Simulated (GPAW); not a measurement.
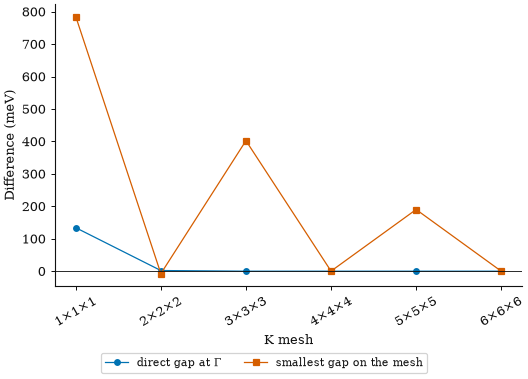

Gaps of TaCu3Te4, space group P-43m, 8 atoms in the cell (cubic a = 5.960 Å) as the k mesh is raised, all else fixed. The plot shows differences from the last run, and for the smallest gap from the finest mesh that holds both band edges. The cell is at 4 GPa in RPBE. Method: RPBE, the program's PAW data sets (release 1.2.1) made for this functional, no spin polarisation, no spin-orbit coupling, 600 eV cutoff, Fermi-Dirac smearing of 0.05 eV (GPAW).

**Which k mesh is enough for 10 meV?**

The direct gap at Γ starts +134 meV from the last run and stays within 10 meV of it from 2×2×2 on. The smallest gap needs the band edges (R and X) on the mesh. The meshes that have them give 1.179 eV (2×2×2), 1.187 eV (4×4×4) and 1.186 eV (6×6×6), the last being the best value; the others give 1.971 eV (1×1×1), 1.589 eV (3×3×3) and 1.376 eV (5×5×5).

| k mesh | direct gap at Γ (eV) | smallest gap on the mesh (eV) |
| --- | --- | --- |
| 1×1×1 | 1.971 | 1.971 |
| 2×2×2 | 1.839 | 1.179 |
| 3×3×3 | 1.837 | 1.589 |
| 4×4×4 | 1.837 | 1.187 |
| 5×5×5 | 1.837 | 1.376 |
| 6×6×6 | 1.837 | 1.186 |

Spin-orbit coupling is left out, which matters for Ta and Te. LDA, GGA and most meta-GGA functionals understate gaps. The cell comes from a database of computed structures, and whether it is the stable form of this composition wasn't checked.

Run times: 6 timed runs behind this needed 13 s to 3.8 min of wall time each (median 84 s), on one thread of Arm Neoverse V1. The hosts were shared with other jobs, which can slow a run.
